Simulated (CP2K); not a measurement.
```yaml
crystal:
  lattice:
    - [4.04607, -2.33600, 3.30360]
    - [0.00000, 4.67199, 3.30360]
    - [-4.04607, -2.33600, 3.30360]
  atoms:
    - { symbol: Mn, position: [0.25000, 0.75000, 0.75000] }
    - { symbol: Mn, position: [0.75000, 0.25000, 0.75000] }
    - { symbol: Mn, position: [0.25000, 0.25000, 0.25000] }
    - { symbol: Mn, position: [0.75000, 0.75000, 0.25000] }
    - { symbol: Mn, position: [0.25000, 0.25000, 0.75000] }
    - { symbol: Mn, position: [0.75000, 0.75000, 0.75000] }
    - { symbol: Mn, position: [0.25000, 0.75000, 0.25000] }
    - { symbol: Mn, position: [0.75000, 0.25000, 0.25000] }
    - { symbol: Mn, position: [0.00000, 0.00000, 0.50000] }
    - { symbol: Mn, position: [0.50000, 0.50000, 0.50000] }
    - { symbol: Mn, position: [0.00000, 0.50000, 0.00000] }
    - { symbol: Mn, position: [0.50000, 0.00000, 0.00000] }
    - { symbol: Si, position: [0.00000, 0.50000, 0.50000] }
    - { symbol: Si, position: [0.50000, 0.00000, 0.50000] }
    - { symbol: Si, position: [0.00000, 0.00000, 0.00000] }
    - { symbol: Si, position: [0.50000, 0.50000, 0.00000] }
```

Space group Fm-3m; computed pressure about 56 GPa in this cell; spin-polarised.

Computed with Kohn-Sham DFT of a periodic cell, PBEsol, GTH-PBE with UZH-DZVP basis (short-range sets on d metals) (CP2K).

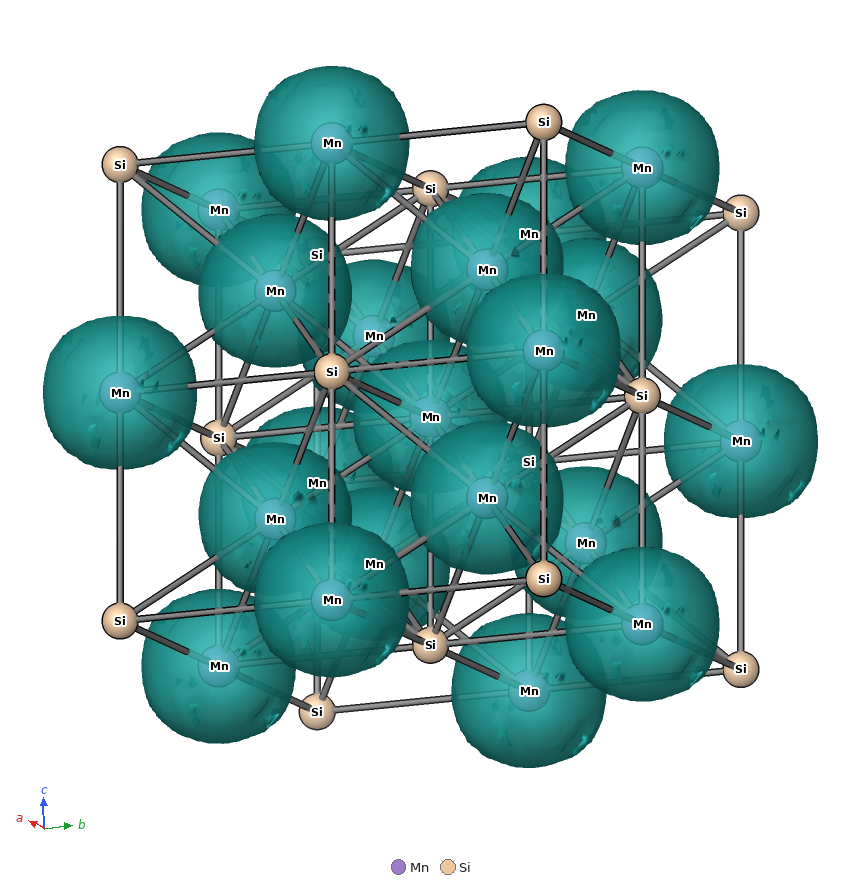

Mn3Si. Isosurfaces of the spin density at +0.2 (teal) and −0.2 e/Å³ (pink), seen at an oblique angle. Sticks mark near contacts.

The density is the valence pseudo-density of a pseudopotential calculation; it isn't the true density close to the nuclei.

Question: Describe the spin distribution.

Answer: The largest spin moments sit on Mn: +4.4 μB (×4) and +4.2 μB (×8) in one cell of 16 atoms, with smaller moments on other sites: Si (up to +0.20 μB): parallel moments (a ferromagnetic arrangement) in this solution. The cell of the calculation (4 atoms) carries 13.0 μB of net spin moment. Only one sign reaches the isovalue.

Timing: the PBEsol single point behind this (4 atoms in its input) needed 56 s (wall time) on 4 MPI ranks of Arm Neoverse V1. The command was `OMP_NUM_THREADS=1 mpirun -n 4 cp2k.psmp -i mn3si_scf.inp -o mn3si_scf.out`. The host was shared, so the time is rough.
